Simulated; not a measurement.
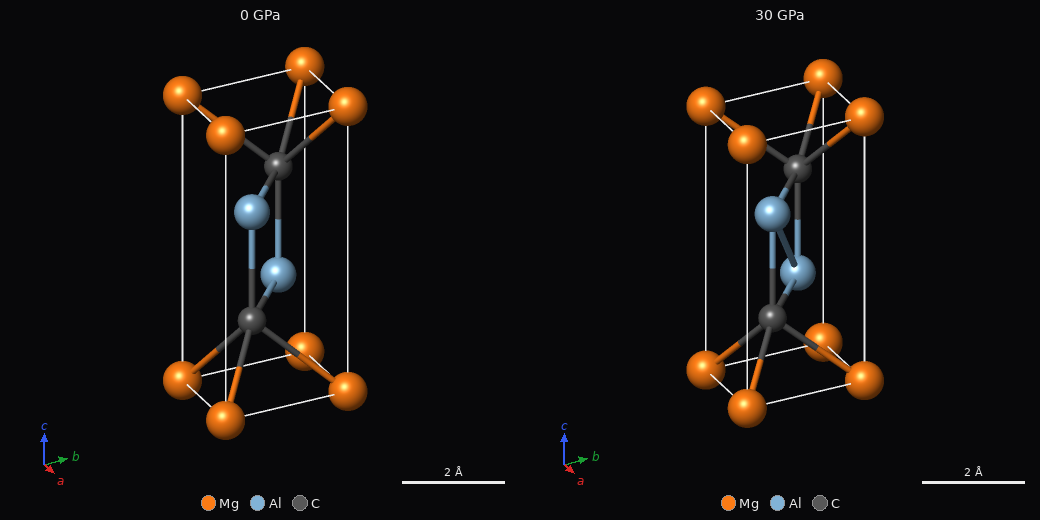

MgAl2C2, CaAl₂Si₂ type, space group P-3m1 (No. 164), relaxed (cell and atoms) under a series of hydrostatic pressures; the conventional cell is drawn at the lowest and the highest, to one scale (sticks follow a distance rule). The start was a measured structure from the Crystallography Open Database.

Alike in all runs: unnamed code; functional PBEsol; potentials built-in PAW; cutoff 420 eV; k mesh 7 × 7 × 4 on the run's cell of 5 atoms; occupations fermi-dirac, width 0.05 eV; no spin polarisation; no spin-orbit coupling.

```tsv
pressure (GPa)	volume (Å³/atom)	a (Å)	c (Å)
0.0	11.396	3.376	5.774
2.0	?	?	?
5.0	11.005	3.345	5.678
10.0	10.674	3.318	5.596
20.0	10.128	3.273	5.458
30.0	9.690	3.235	5.345
```

Fit a third-order Birch-Murnaghan equation to the rows given and use it to fill in the volume that is left out.

Answer. The fit gives V0 = 11.39 Å³/atom, B0 = 135 GPa and B0′ = 3.9, which puts the volume at 2.0 GPa at 11.23 Å³/atom. The run gave volume 11.230 Å³/atom; a 3.363 Å; c 5.733 Å.

Which axis yields most up to 30 GPa?

Answer. The c axis: a −4.2 %, c −7.4 %, against −15.0 % in volume.

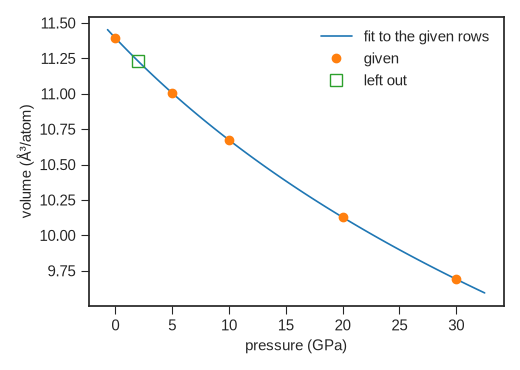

Volume against pressure, with the fit. The structure was kept in its own symmetry, so a change to another phase within this range wouldn't be seen. The gaps aren't listed, since this mesh can miss the band edges.

Caveat: the plane-wave basis is chosen anew once the cell has moved, so the energies of steps on either side of that aren't comparable.

Timing: 6 timed runs behind this (PBEsol cell relaxation; inputs of 5 atoms) needed 7.3 to 15 s of wall time each (median 9.6 s), on 2 threads of Arm Neoverse N1 or Arm Neoverse V1. Launch command: `dft run input.yaml --threads 2 --pin off --max-ram 5632MiB --backend cpu --events-out ev --progress --plain --runs-dir out`. The hosts were shared with other jobs. The program was a development build.
